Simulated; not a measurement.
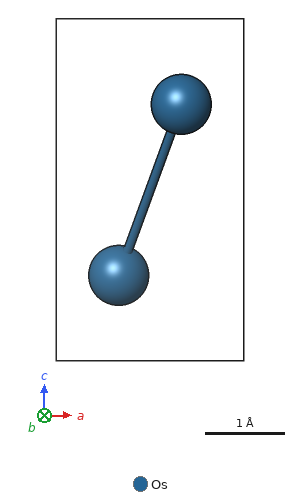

Normal modes of crystalline Os, space group P6₃/mmc (No. 194), at the zone centre. A ball-and-stick model of the cell of the calculation, seen along the b axis.

These are results of DFT PBE, scalar-relativistic, plane waves, PAW, not measurements. Settings: plane-wave cutoff 420 eV; k-point mesh 18 × 18 × 10; occupations fermi dirac; smearing width 0.15 eV; no spin polarisation.

The frequencies depend somewhat on the k-mesh and the smearing.

List the optical modes.

The calculation's cell holds 2 atoms, so there are 3 optical modes, in 2 levels. The optical modes span E₂g + B₁g. No level is unstable.

```tsv
level	symmetry	frequency (cm⁻¹)	activity
1	E₂g	162	Raman-active
2	B₁g	211	silent
```

The modes drawn as arrows (one member of each degenerate set):

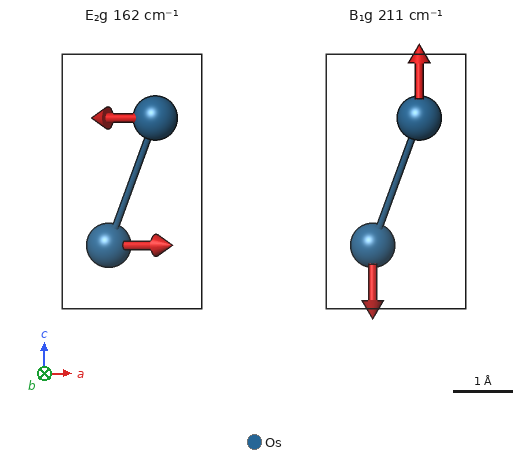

Cost: the PBE phonon run behind this took 78 s of wall time on one thread of Intel Xeon Platinum 8375C (Ice Lake), with a peak memory of 1.2 GiB. The host was shared, and the program was a development build.
